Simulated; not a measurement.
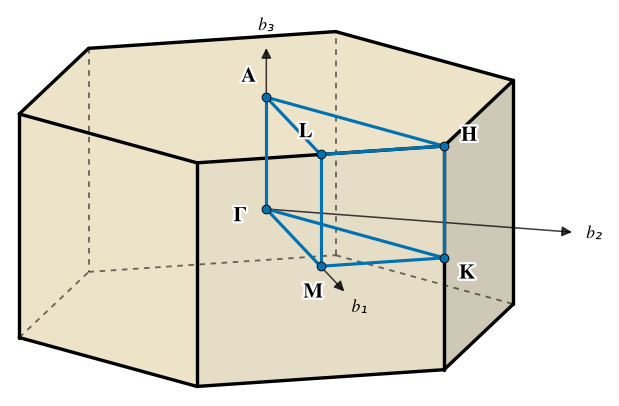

For AlGaAs₂, the end point of a relaxation with the program, DFT r2SCAN, scalar-relativistic, plane waves, PAW; the starting structure was generated, so it need not be a known form of this composition: the figure shows the first Brillouin zone with its special points and a band path. Geometry calculated from the standardised cell; symmetry tolerance 0.002 Å.

Labels and path follow the convention of Hinuma et al. (2017), as computed by seekpath; the arrows show the directions of the reciprocal primitive vectors b₁, b₂, b₃.

Question: Name the Bravais lattice of the crystal.

Answer: A primitive hexagonal lattice (hP; extended symbol hP2). The zone is a hexagonal prism in its combinatorial type: 8 faces (6 with 4 edges, 2 with 6 edges), 18 edges, 12 vertices.

Question: Write the standard path through the labelled points.

Answer: Γ–M–K–Γ–A–L–H–A | L–M | H–K

A run of the r2SCAN cell relaxation behind this (4 atoms in its input) took 2.1 min (wall time) on one thread of Intel Xeon Platinum 8375C (Ice Lake), with a peak memory of 0.74 GiB. The host was shared, so the time is rough. The program was a development build.
